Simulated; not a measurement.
**InPd3: one candidate structure**

Aim: relax InPd3 from this start, structure listed in a database for this formula (I4/mmm, No. 139), and see where it ends.

Computed with an electronic-structure code (DFT PBE, scalar-relativistic, plane waves, PAW, unless a step's input says otherwise).

**1. The starting structure**

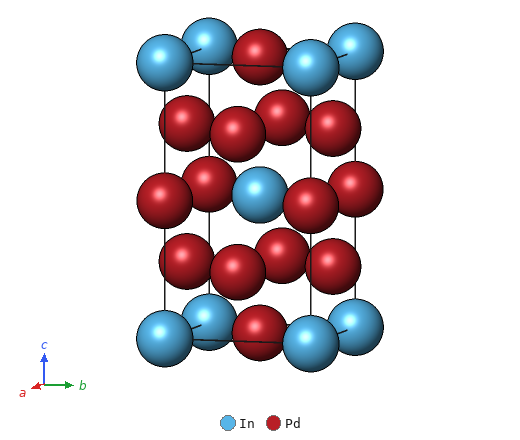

Start, viewed slightly off an axis; indium blue, palladium red. Atoms on the faces are drawn again on the opposite ones. The cell drawn here is the conventional one.

Coordinates:

```xyz
4
Lattice="-2.0662 2.0662 3.7595 2.0662 -2.0662 3.7595 2.0662 2.0662 -3.7595" Properties=species:S:1:pos:R:3 pbc="T T T"
In    0.0000    0.0000    0.0000
Pd    0.0000    2.0662    1.8797
Pd    2.0662    0.0000    1.8797
Pd    0.0000    0.0000    3.7595
```

**2. Probe: one point at the start**

input.yaml

```yaml
crystal:
  lattice:
    - [-2.0661539724, 2.0661539724, 3.7594988238]
    - [2.0661539724, -2.0661539724, 3.7594988238]
    - [2.0661539724, 2.0661539724, -3.7594988238]
  atoms:
    - { symbol: In, position: [0.0, 0.0, 0.0] }
    - { symbol: Pd, position: [0.75, 0.25, 0.5] }
    - { symbol: Pd, position: [0.25, 0.75, 0.5] }
    - { symbol: Pd, position: [0.5, 0.5, 0.0] }
basis:
  ecutwfc: 420
kpoints:
  mp_grid: { grid: [6, 6, 6] }
hamiltonian:
  xc: pbe
scf:
  occupations: { method: gaussian, width: 0.1 }
  lower_state_search: "off"
output:
  forces: true
  stress: true
  eigenvalues: true
```

Started as:

```
> dft run input.yaml --threads 1 --pin off --max-ram 2560MiB --backend cpu --events-out ev --progress --plain --runs-dir out
```

Log (excerpt; [...] marks lines left out):

```text
Warning: RAYON_NUM_THREADS=1 ignored (pool sized by the plan → 1); use --threads N
[...]
Pseudopotentials: kind: paw
Pseudopotential: In, paw, valence charge 13, recommended cutoff 420 eV (normal), In.paw
Pseudopotential: Pd, paw, valence charge 18, recommended cutoff 420 eV (normal), Pd.paw
Functional definition: PBE
[...]
Crystal: 4 atoms, lattice volume = 64.197 Å³
Basis set: ecut = 420 eV, 1233 PW (Γ), exchange–correlation on 64×64×64 points (8 copies of the dense FFT grid, shifted against one another)
Bands: 41, of which v1, the nominal top of the filled ones, is band 34 counted from 1 (33 counted from 0)
Symmetry: 16 space group operations
Space group: I4/mmm (ITA 139), of the structure as read, at distance tolerance 4.0e-5 Å
k-points: 30 of 216
[...]
SCF iter   1: F=—  HF=-26518.177386 eV  |F-HF|=—  |Δ(HF+E_count)|=         —  Δρ=3.65e-3  dr2=2.02e-3  ethr=1.77e-3  ⟨swp⟩=6.4  Hψ=4844  notcnv=0  defer=4
[...]
SCF iter   6: F=-26518.178095 eV  HF=-26518.178095 eV  |F-HF|=2.53e-9  |Δ(HF+E_count)|=  7.31e-10  Δρ=2.80e-6  dr2=4.72e-9  ethr=4.79e-11  ⟨swp⟩=4.2  Hψ=4371  notcnv=0
[...]
SCF converged after 6 iterations
Free energy (F): -26518.178095 eV
[...]
E sigma→0 (E₀):  -26518.176758 eV
Entropy (-TS):   -0.002673 eV (-0.668 meV/atom)
Fermi energy:    17.991246 eV
[...]
--- Forces (eV/Å), atoms counted from 1 ---
  atom   1  In    -0.00000000     0.00000000     0.00000000
  atom   2  Pd     0.00000000    -0.00000000     0.00000000
  atom   3  Pd     0.00000000     0.00000000     0.00000000
  atom   4  Pd    -0.00000000     0.00000000    -0.00000000
[...]
--- Stress (GPa, compression-positive) ---
        3.839970       0.000000      -0.000000
        0.000000       3.839970      -0.000000
        0.000000       0.000000       3.929780
  P = ⅓ Tr σ = 3.8699 GPa (38.699 kbar)
--- Band table (eV; the first three rows and the last of 30) ---
[...]
```

Run time: 3.6 s. Hardware: 1 thread of Arm Neoverse V2, shared host; peak memory 0.36 GiB.

Read-out: pressure 3.9 GPa, largest force 0.00 eV/Å, gap on this mesh none (metal). By this gap the next run takes a mesh of 16×16×16.

**3. The relaxation**

Changes to input.yaml since step 2:

```diff
@@ -13,3 +13,3 @@
 kpoints:
-  mp_grid: { grid: [6, 6, 6] }
+  mp_grid: { grid: [16, 16, 16] }
 hamiltonian:
@@ -18,3 +18,2 @@
   occupations: { method: gaussian, width: 0.1 }
-  lower_state_search: "off"
 output:
@@ -23 +22,6 @@
   eigenvalues: true
+relax:
+  adjacent_minimum: "off"
+  f_tol: 0.01
+  max_steps: 80
+  cell: { stress_tol: 0.05 }
```

Started as:

```
> dft run input.yaml --threads 1 --pin off --max-ram 2560MiB --backend cpu --events-out ev --progress --plain --runs-dir out
```

Log:

```text
Warning: RAYON_NUM_THREADS=1 ignored (pool sized by the plan → 1); use --threads N
Engine: dft, aarch64-unknown-linux-gnu
[... 4 set-up lines as earlier in the session ...]
  parameter kappa = 0.804
  parameter beta = 0.06672455060314922
  exchange = pbe_x(kappa = kappa, mu = beta*pi^2/3)
  correlation = pbe_c(beta = beta)
Crystal: 4 atoms, lattice volume = 64.197 Å³
Basis set: ecut = 420 eV, 1233 PW (Γ), exchange–correlation on 64×64×64 points (8 copies of the dense FFT grid, shifted against one another)
Bands: 41, of which v1, the nominal top of the filled ones, is band 34 counted from 1 (33 counted from 0)
[... 2 set-up lines as earlier in the session ...]
k-points: 349 of 4096
Non-local potential: In, projectors of the file, l = 0: 2, l = 1: 2, l = 2: 2, l = 3: 2
Non-local potential: Pd, projectors of the file, l = 0: 2, l = 1: 2, l = 2: 2, l = 3: 1
PAW form: soft (Blöchl's): semilocal exchange-correlation on the pseudo side does not see the compensation charge
PAW one-centre angular grid: In, 590 points (default); XC on 64 Gauss nodes
PAW one-centre angular grid: Pd, 590 points (default); XC on 64 Gauss nodes
Initial density: superposition of atomic densities (neutral atoms: chi_scale 0, normalization atom), corrected by the library's trained network
Initial wavefunctions: pseudopotential atomic-orbital guess
Functional: x = pbe(κ = 0.804, μ = 0.2195149727645171), c = pbe(β = 0.06672455060314922)
SCF iter   1: F=—  HF=-26518.161249 eV  |F-HF|=—  |Δ(HF+E_count)|=         —  Δρ=3.85e-3  dr2=2.17e-3  ethr=1.77e-3  ⟨swp⟩=6.2  Hψ=55945  notcnv=0  defer=57
preconditioner: auto → Kerker (q_TF=auto, 2.748 Å⁻¹)  [metal: Δε(μ)=0.008 eV  Ē_g=11.490 eV  σ=0.100 eV  W_gap=0.05  n_scr=22 (ndim 8)  ℏωp=30.4 eV  f_vac=0.000  D(μ)=1.56/eV (n_scr^D=10)]
SCF iter   2: F=—  HF=-26518.161823 eV  |F-HF|=—  |Δ(HF+E_count)|=   5.73e-4  Δρ=2.04e-3  dr2=6.71e-4  ethr=3.23e-6  ⟨swp⟩=2.5  Hψ=24794  notcnv=0  defer=105
SCF iter   3: F=—  HF=-26518.161926 eV  |F-HF|=—  |Δ(HF+E_count)|=   1.04e-4  Δρ=1.92e-4  dr2=1.70e-5  ethr=1.00e-6  ⟨swp⟩=2.7  Hψ=25223  notcnv=0  defer=105
SCF iter   4: F=—  HF=-26518.161926 eV  |F-HF|=—  |Δ(HF+E_count)|=   2.79e-7  Δρ=5.04e-5  dr2=2.17e-6  ethr=2.54e-8  ⟨swp⟩=2.8  Hψ=20821  notcnv=0  defer=105
SCF iter   5: F=—  HF=-26518.161926 eV  |F-HF|=—  |Δ(HF+E_count)|=   4.11e-7  Δρ=1.46e-5  dr2=1.89e-7  ethr=3.24e-9  ⟨swp⟩=2.1  Hψ=16808  notcnv=0  defer=105
SCF iter   6: F=-26518.161926 eV  HF=-26518.161926 eV  |F-HF|=1.63e-8  |Δ(HF+E_count)|=   4.36e-8  Δρ=4.76e-6  dr2=2.22e-8  ethr=1.49e-10  ⟨swp⟩=8.0  Hψ=58073  notcnv=0
SCF 1 converged in 6 iterations: F = -26518.161926 eV  dr2 = 2.22e-8
relax step   1: F+E_penalty+E_count = -26518.16192560 eV  Δ(F+E_penalty+E_count) = +0.000e0 eV  max|allowed force component| = 4.337e-18 eV/Å  Δτ_max = 0.0000 Å  P = +3.961 GPa  Ω = 64.197 Å³  (6 SCF iters, dr2 threshold 1.00e-7 eV, accepted)
Crystal: 4 atoms, lattice volume = 67.869 Å³
Basis set: ecut = 420 eV, 1281 PW (Γ), exchange–correlation on 64×64×64 points (8 copies of the dense FFT grid, shifted against one another)
Initial density: handed on by an earlier stage of this run
Initial wavefunctions: those handed on with the density
iter 1 solved again at ethr=8.69e-5 eV; its pass at ethr=3.10e-3 eV (dr2=5.82e-2 eV) is discarded
SCF iter   1: F=—  HF=-26518.167763 eV  |F-HF|=—  |Δ(HF+E_count)|=         —  Δρ=7.38e-3  dr2=5.84e-2  ethr=8.69e-5  ⟨swp⟩=1.2  Hψ=72004  notcnv=0
preconditioner: auto → Kerker (q_TF=auto, 2.722 Å⁻¹)  [metal: Δε(μ)=0.007 eV  Ē_g=11.056 eV  σ=0.100 eV  W_gap=0.04  n_scr=22 (ndim 8)  ℏωp=29.6 eV  f_vac=0.000  D(μ)=1.53/eV (n_scr^D=10)]
SCF iter   2: F=—  HF=-26518.158849 eV  |F-HF|=—  |Δ(HF+E_count)|=   8.91e-3  Δρ=3.85e-3  dr2=1.69e-2  ethr=8.69e-5  ⟨swp⟩=1.0  Hψ=14309  notcnv=0
SCF iter   3: F=—  HF=-26518.155230 eV  |F-HF|=—  |Δ(HF+E_count)|=   3.62e-3  Δρ=8.48e-4  dr2=1.04e-3  ethr=2.53e-5  ⟨swp⟩=1.1  Hψ=14408  notcnv=0
SCF iter   4: F=—  HF=-26518.155015 eV  |F-HF|=—  |Δ(HF+E_count)|=   2.15e-4  Δρ=2.28e-4  dr2=3.94e-5  ethr=1.55e-6  ⟨swp⟩=2.0  Hψ=18862  notcnv=0
SCF iter   5: F=—  HF=-26518.155006 eV  |F-HF|=—  |Δ(HF+E_count)|=   9.19e-6  Δρ=4.99e-5  dr2=1.59e-6  ethr=5.88e-8  ⟨swp⟩=2.1  Hψ=20391  notcnv=0
SCF iter   6: F=-26518.155006 eV  HF=-26518.155006 eV  |F-HF|=2.88e-8  |Δ(HF+E_count)|=   3.32e-8  Δρ=1.27e-5  dr2=1.06e-7  ethr=5.97e-10  ⟨swp⟩=5.8  Hψ=56882  notcnv=0
SCF 2 converged in 6 iterations: F = -26518.155006 eV  dr2 = 1.06e-7
relax step   2: F+E_penalty+E_count = -26518.15500599 eV  Δ(F+E_penalty+E_count) = +6.920e-3 eV  max|allowed force component| = 1.214e-17 eV/Å  Δτ_max = 0.0000 Å  P = -3.938 GPa  Ω = 67.869 Å³  energy of the carried Pulay correction = -1.736e-3 eV  (6 SCF iters, dr2 threshold 4.00e-7 eV, rejected (line search))
Crystal: 4 atoms, lattice volume = 65.985 Å³
Basis set: ecut = 420 eV, 1273 PW (Γ), exchange–correlation on 64×64×64 points (8 copies of the dense FFT grid, shifted against one another)
iter 1 solved again at ethr=2.15e-5 eV; its pass at ethr=3.10e-3 eV (dr2=1.44e-2 eV) is discarded
SCF iter   1: F=—  HF=-26518.184335 eV  |F-HF|=—  |Δ(HF+E_count)|=         —  Δρ=3.77e-3  dr2=1.44e-2  ethr=2.15e-5  ⟨swp⟩=1.6  Hψ=66500  notcnv=0
preconditioner: auto → Kerker (q_TF=auto, 2.735 Å⁻¹)  [metal: Δε(μ)=0.008 eV  Ē_g=11.270 eV  σ=0.100 eV  W_gap=0.05  n_scr=22 (ndim 8)  ℏωp=30.0 eV  f_vac=0.000  D(μ)=1.64/eV (n_scr^D=10)]
SCF iter   2: F=—  HF=-26518.182101 eV  |F-HF|=—  |Δ(HF+E_count)|=   2.23e-3  Δρ=1.95e-3  dr2=4.11e-3  ethr=2.15e-5  ⟨swp⟩=1.0  Hψ=14309  notcnv=0
SCF iter   3: F=—  HF=-26518.181219 eV  |F-HF|=—  |Δ(HF+E_count)|=   8.82e-4  Δρ=4.26e-4  dr2=2.45e-4  ethr=6.14e-6  ⟨swp⟩=1.2  Hψ=14458  notcnv=0
SCF iter   4: F=—  HF=-26518.181167 eV  |F-HF|=—  |Δ(HF+E_count)|=   5.20e-5  Δρ=1.13e-4  dr2=9.40e-6  ethr=3.66e-7  ⟨swp⟩=2.1  Hψ=19012  notcnv=0
SCF iter   5: F=—  HF=-26518.181168 eV  |F-HF|=—  |Δ(HF+E_count)|=   1.03e-6  Δρ=2.50e-5  dr2=3.61e-7  ethr=1.40e-8  ⟨swp⟩=2.1  Hψ=20477  notcnv=0
SCF iter   6: F=—  HF=-26518.181169 eV  |F-HF|=—  |Δ(HF+E_count)|=   9.76e-7  Δρ=6.16e-6  dr2=2.40e-8  ethr=5.39e-10  ⟨swp⟩=2.4  Hψ=21501  notcnv=0
SCF iter   7: F=—  HF=-26518.181169 eV  |F-HF|=—  |Δ(HF+E_count)|=   1.48e-9  Δρ=1.62e-6  dr2=1.72e-9  ethr=3.58e-11  ⟨swp⟩=2.1  Hψ=20854  notcnv=0
SCF iter   8: F=—  HF=-26518.181169 eV  |F-HF|=—  |Δ(HF+E_count)|=  2.26e-10  Δρ=4.38e-7  dr2=1.73e-10  ethr=2.57e-12  ⟨swp⟩=2.0  Hψ=19779  notcnv=0
SCF iter   9: F=-26518.181169 eV  HF=-26518.181169 eV  |F-HF|=1.09e-11  |Δ(HF+E_count)|=  2.55e-11  Δρ=1.26e-7  dr2=1.49e-11  ethr=1.00e-12  ⟨swp⟩=4.0  Hψ=45045  notcnv=0
SCF 3 converged in 9 iterations: F = -26518.181169 eV  dr2 = 1.49e-11
relax step   3: F+E_penalty+E_count = -26518.18116875 eV  Δ(F+E_penalty+E_count) = -1.924e-2 eV  max|allowed force component| = 1.821e-17 eV/Å  Δτ_max = 0.0000 Å  P = -0.238 GPa  Ω = 65.985 Å³  energy of the carried Pulay correction = -8.581e-4 eV  (9 SCF iters, accepted)
[... 13 lines left out ...]
relax step   4: F+E_penalty+E_count = -26518.18132500 eV  Δ(F+E_penalty+E_count) = -1.562e-4 eV  max|allowed force component| = 9.541e-18 eV/Å  Δτ_max = 0.0000 Å  P = -0.014 GPa  Ω = 65.880 Å³  energy of the carried Pulay correction = -8.090e-4 eV  (6 SCF iters, dr2 threshold 1.88e-7 eV, accepted)
[... 12 lines left out ...]
relax step   5: F+E_penalty+E_count = -26518.18204872 eV  Δ(F+E_penalty+E_count) = -7.237e-4 eV  max|allowed force component| = 2.602e-18 eV/Å  Δτ_max = 0.0000 Å  P = -0.030 GPa  Ω = 65.880 Å³  stress off target by 5.54e-2 GPa  SCF on the basis re-selected at this cell (its energy is not comparable with the rows above)  (6 SCF iters)
[... 13 lines left out ...]
relax step   6: F+E_penalty+E_count = -26518.18207455 eV  Δ(F+E_penalty+E_count) = -2.582e-5 eV  max|allowed force component| = 1.561e-17 eV/Å  Δτ_max = 0.0000 Å  P = +0.018 GPa  Ω = 65.857 Å³  energy of the carried Pulay correction = +9.884e-6 eV  (6 SCF iters, dr2 threshold 7.67e-9 eV, accepted)
iter 1 solved again at ethr=6.09e-9 eV; its pass at ethr=3.10e-3 eV (dr2=4.08e-6 eV) is discarded
SCF iter   1: F=—  HF=-26518.182064 eV  |F-HF|=—  |Δ(HF+E_count)|=         —  Δρ=1.75e-6  dr2=3.71e-10  ethr=6.09e-9  ⟨swp⟩=3.9  Hψ=96633  notcnv=0
SCF iter   2: F=—  HF=-26518.182064 eV  |F-HF|=—  |Δ(HF+E_count)|=   6.40e-8  Δρ=8.66e-7  dr2=8.34e-11  ethr=1.00e-12  ⟨swp⟩=2.8  Hψ=29574  notcnv=0
iter 3 did not close the SCF: its close was put off for the readings that it lacked (scf_convergence_deferred on its scf_iter line)
SCF iter   3: F=-26518.182064 eV  HF=-26518.182064 eV  |F-HF|=3.64e-12  |Δ(HF+E_count)|=  1.09e-10  Δρ=1.19e-7  dr2=2.58e-12  ethr=1.00e-12  ⟨swp⟩=1.0  Hψ=14309  notcnv=0
iter 4 did not close the SCF: its close was put off for the readings that it lacked (scf_convergence_deferred on its scf_iter line)
SCF iter   4: F=-26518.182064 eV  HF=-26518.182064 eV  |F-HF|=3.64e-12  |Δ(HF+E_count)|=  3.64e-12  Δρ=2.53e-8  dr2=3.77e-13  ethr=1.00e-12  ⟨swp⟩=1.0  Hψ=14309  notcnv=0
iter 5 did not close the SCF: its close was put off for the readings that it lacked (scf_convergence_deferred on its scf_iter line)
SCF iter   5: F=-26518.182064 eV  HF=-26518.182064 eV  |F-HF|=0.00e0  |Δ(HF+E_count)|=    0.00e0  Δρ=7.38e-9  dr2=4.99e-14  ethr=1.00e-12  ⟨swp⟩=1.0  Hψ=14309  notcnv=0
iter 6 did not close the SCF: its close was put off for the readings that it lacked (scf_convergence_deferred on its scf_iter line)
SCF iter   6: F=-26518.182064 eV  HF=-26518.182064 eV  |F-HF|=0.00e0  |Δ(HF+E_count)|=  3.64e-12  Δρ=2.55e-9  dr2=7.19e-15  ethr=1.00e-12  ⟨swp⟩=1.0  Hψ=14309  notcnv=0
SCF iter   7: F=-26518.182064 eV  HF=-26518.182064 eV  |F-HF|=3.64e-12  |Δ(HF+E_count)|=  3.64e-12  Δρ=5.51e-10  dr2=2.29e-16  ethr=1.00e-12  ⟨swp⟩=1.1  Hψ=30169  notcnv=0
SCF 7 converged in 7 iterations: F = -26518.182064 eV  dr2 = 2.29e-16
relax step   7: F+E_penalty+E_count = -26518.18206420 eV  Δ(F+E_penalty+E_count) = +1.035e-5 eV  max|allowed force component| = 9.541e-18 eV/Å  Δτ_max = 0.0000 Å  P = +0.018 GPa  Ω = 65.857 Å³  stress off target by 4.63e-2 GPa  SCF on the basis re-selected at this cell (its energy is not comparable with the rows above)  (7 SCF iters)
basis re-selected at this cell: Δ(F+E_penalty+E_count) = +1.035e-5 eV, ΔP = +0.000 GPa vs the last step (what re-selecting the basis moved, of the pressure what is left beyond the Pulay correction that the steps carried, after the strain that the cell walked since its last selection, with what the two solves' SCF thresholds leave and, on support functions, any second-order correction that the steps lacked; it is no measure of the basis error at this ecutwfc). This SCF's stress stands 4.63e-2 GPa from its target on what of the cell is left free (relax.cell.stress_tol is 5.00e-2 GPa) and its largest allowed force component is 9.54e-18 eV/Å (relax.f_tol is 1.00e-2 eV/Å): within both
SCF converged after 7 iterations
Free energy (F): -26518.182064 eV
Harris-Foulkes:  -26518.182064 eV  (|F-HF|=3.64e-12)
Internal energy: -26518.174058 eV  (E = F + TS)
E sigma→0 (E₀):  -26518.178061 eV
Entropy (-TS):   -0.008006 eV (-2.002 meV/atom)
Fermi energy:    17.372022 eV
--- Per-component energies (eV) ---
  E_band       = -460.738545
  E_kinetic    = 1788.301992
  E_local      = -6654.335945  (includes V_loc(G=0)·N_el)
  E_nonlocal   = 1020.561996
  E_hartree    = 2708.183800
  E_xc         = -721.941452
  E_vxc        = -735.131618  (∫ρ·V_xc dr)
  E_paw        = -15408.756219  (= ΣΔE_a)
  E_vpaw       = -1296.503190  (= ΣTr[D̂ρ^β])
  E_aug_tail   = 0.000620  (compensation charges beyond the density's cutoff)
  E_ewald      = -9250.188851
  E_smearing   = -0.008006  (= −TS)
  E_closure    = -0.000000  (closes the sum)
  Σ components = -26518.182064   (vs F -26518.182064, Δ=0.00e0)
--- Forces (eV/Å), atoms counted from 1 ---
  atom   1  In     0.00000000     0.00000000     0.00000000
  atom   2  Pd     0.00000000     0.00000000     0.00000000
  atom   3  Pd     0.00000000     0.00000000     0.00000000
  atom   4  Pd     0.00000000     0.00000000     0.00000000
  max |Σ_I F_I| component: 1.73e-17 eV/Å
--- Stress (GPa, compression-positive) ---
        0.003901       0.000000      -0.000000
        0.000000       0.003901      -0.000000
        0.000000       0.000000       0.046252
  P = ⅓ Tr σ = 0.0180 GPa (0.180 kbar)
--- Band table (eV; the first three rows and the last of 349) ---
  k-point 0: bands = ["-66.5570", "-66.5406", "-66.3787", "-32.3749", "-32.3293", "-32.3238", "-32.3238", "-32.2536", "-32.2536", "-32.1326", "-32.1326", "-32.0469", "3.2549", "3.2742", "3.2742", "3.2812", "3.2898", "8.8668", "13.1850", "13.2511", "13.4867", "13.6926", "13.6926", "14.4673", "14.4673", "14.6664", "15.8975", "15.9842", "16.3632", "16.4695", "16.4739", "16.4739", "17.1151", "19.7810", "22.0230", "22.8955", "22.8955", "24.0541", "24.0541", "25.0567", "25.4852"]
  k-point 1: bands = ["-66.5566", "-66.5408", "-66.3788", "-32.3741", "-32.3318", "-32.3247", "-32.3199", "-32.2561", "-32.2518", "-32.1342", "-32.1320", "-32.0469", "3.2583", "3.2727", "3.2747", "3.2824", "3.2927", "8.9422", "13.2205", "13.2953", "13.4135", "13.7137", "13.7330", "14.4522", "14.4713", "14.6716", "15.9021", "15.9704", "16.3094", "16.3525", "16.4028", "16.4178", "17.0821", "20.0387", "21.5995", "22.4881", "23.5024", "23.5459", "23.6448", "25.4001", "26.1498"]
  k-point 2: bands = ["-66.5556", "-66.5416", "-66.3790", "-32.3719", "-32.3383", "-32.3269", "-32.3087", "-32.2635", "-32.2471", "-32.1384", "-32.1303", "-32.0469", "3.2678", "3.2685", "3.2759", "3.2844", "3.3010", "9.1645", "13.1904", "13.3284", "13.4232", "13.7983", "13.8514", "14.4010", "14.4880", "14.6910", "15.9144", "15.9168", "15.9300", "16.2091", "16.2757", "16.3202", "17.0162", "20.6932", "21.1192", "21.6531", "22.5014", "23.1078", "24.5780", "25.5894", "26.0991"]
  k-point 348: bands = ["-66.5548", "-66.5407", "-66.3808", "-32.3502", "-32.3502", "-32.3491", "-32.3248", "-32.2288", "-32.2288", "-32.1306", "-32.1306", "-32.0787", "3.2174", "3.2610", "3.2610", "3.2895", "3.2953", "10.6239", "12.2257", "13.3020", "13.5428", "13.5952", "13.5952", "13.8111", "15.3793", "15.4265", "15.4265", "15.6082", "16.3280", "16.3948", "16.8809", "17.0084", "17.0084", "17.1101", "18.1300", "18.1300", "23.2906", "24.4335", "27.5900", "28.3212", "28.3212"]
--- Relaxed structure (5 steps of the walk, 4 accepted, 2 SCFs on fresh bases) ---
  F+E_penalty+E_count = -26518.18206420 eV   max|allowed force component| = 9.541e-18 eV/Å   (the final SCF, on the basis selected at the relaxed cell)
  cell:  # Å, volume = 65.8570 Å³
    - [-2.082322178013254, 2.082322178013254, 3.7970484894600536]
    - [2.082322178013254, -2.082322178013254, 3.7970484894600536]
    - [2.082322178013254, 2.082322178013254, -3.7970484894600536]
  atoms:
    - { symbol: In, position: [1.3834825715893546e-36, 2.2229031155802225e-35, 2.321229209159075e-35] }
    - { symbol: Pd, position: [0.75, 0.25000000000000006, 0.5] }
    - { symbol: Pd, position: [0.25000000000000006, 0.75, 0.5] }
    - { symbol: Pd, position: [0.5, 0.5, 9.643617192457738e-36] }
```

Run time: 5.3 min. Hardware: 1 thread of Arm Neoverse V2, shared host; peak memory 0.88 GiB.

Relaxation path:

| step | energy from step 1 (eV/cell) | largest force component (eV/Å) | pressure (GPa) | volume (Å³) |
| --- | --- | --- | --- | --- |
| 1 | 0.0000 | 0.0000 | 3.96 | 64.20 |
| 2 | 0.0069 | 0.0000 | -3.94 | 67.87 |
| 3 | -0.0192 | 0.0000 | -0.24 | 65.98 |
| 4 | -0.0194 | 0.0000 | -0.01 | 65.88 |
| 5 | -0.0201 | 0.0000 | -0.03 | 65.88 |
| 6 | -0.0201 | 0.0000 | 0.02 | 65.86 |
| 7 | -0.0201 | 0.0000 | 0.02 | 65.86 |

Step 1 is the start. Steps 5, 7 each repeat the geometry before them on a plane-wave basis chosen anew, so the energy can jump there without any move. Step 2 was tried and not accepted.

Lengths and angles in the start's conventional setting:

|  | before | after | change |
| --- | --- | --- | --- |
| a (Å) | 4.132 | 4.165 | +0.8 % |
| b (Å) | 4.132 | 4.165 | +0.8 % |
| c (Å) | 7.519 | 7.594 | +1.0 % |
| volume (Å³/atom) | 16.05 | 16.46 | +2.6 % |
| shortest distance (Å) | 2.793 | 2.818 | +0.9 % |
| space group (0.01 Å) | I4/mmm | I4/mmm | same |

Forces and stress were held to the start's 16 operations: a distortion of lower symmetry was not tested.

**4. Results**

Formation energies count from the elements, computed with the same settings in runs not shown here.

```
                          quantity                                                                      value
               cell (conventional)  a = 4.165 Å, b = 4.165 Å, c = 7.594 Å, α = 90.00°, β = 90.00°, γ = 90.00°
                       space group                                                           I4/mmm (No. 139)
                            volume                                                              16.46 Å³/atom
                   gap on the mesh                                                               none (metal)
formation energy from the elements                                                             -0.445 eV/atom
```

The space group stayed I4/mmm, and from the first guess the volume went from 16.05 to 16.46 Å³/atom. With -0.44 eV/atom it lies under the elements, which doesn't yet make it stable against other compounds of them.
